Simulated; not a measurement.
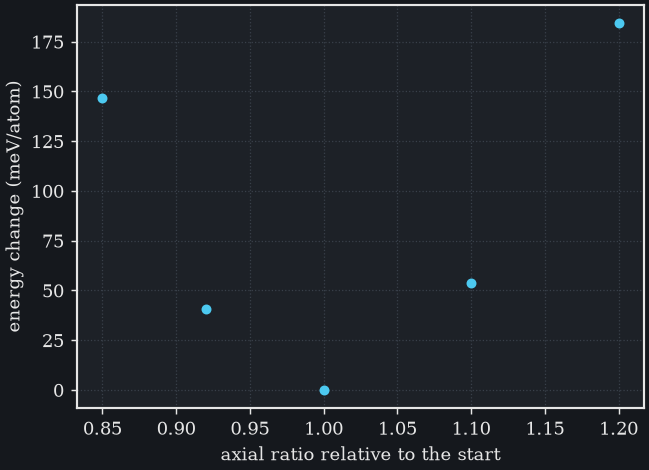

The plot gives the computed energy change against relative axial ratio for TiSi₂, space group Cmcm (No. 63).

Structure:
```yaml
crystal:
  lattice:
    - [1.77380, -6.78034, 0.00000]
    - [1.77380, 6.78034, 0.00000]
    - [0.00000, 0.00000, 3.57922]
  atoms:
    - { symbol: Ti, position: [0.89682, 0.10318, 0.75000] }
    - { symbol: Ti, position: [0.10318, 0.89682, 0.25000] }
    - { symbol: Si, position: [0.55915, 0.44085, 0.75000] }
    - { symbol: Si, position: [0.44085, 0.55915, 0.25000] }
    - { symbol: Si, position: [0.24983, 0.75017, 0.75000] }
    - { symbol: Si, position: [0.75017, 0.24983, 0.25000] }
```

Calculation: deformation of a crystal at fixed volume, lengths along the axis scaled against those across it, fractional coordinates fixed, by plane-wave density functional theory with PAW datasets, free energies less that of the undisturbed cell; scalar-relativistic. Level: PBE, no spin polarisation.

wave cutoff 420 eV; k mesh 16×16×14; occupations Gaussian; smearing width 0.15 eV; k shift (0, 0, 0) (mesh steps); start relaxed; path axial; axis direction (0, 0, 1) (Cartesian unit vector).

The point at relative axial ratio 0.96 is left out of the plot. What does the calculation give there?

```json
{"axial ratio relative to the start": "0.96", "energy change (meV/atom)": "10"}
```

Limits of the calculation: the atomic fractions, and in a volume scan the shape, are frozen while scaling, which makes layered, chain and framework solids too stiff.

Time and hardware: 6 of the runs behind this (PBE single point; inputs of 6 atoms) needed 27 to 37 s of wall time each (median 29 s), on one thread of AMD EPYC 9R45 (Zen 5). Launch command: `dft run input.yaml --threads 1 --pin off --max-ram 2560MiB --backend cpu --events-out ev --progress --plain --runs-dir out`. The hosts were shared, so the times are rough. The program was a development build.
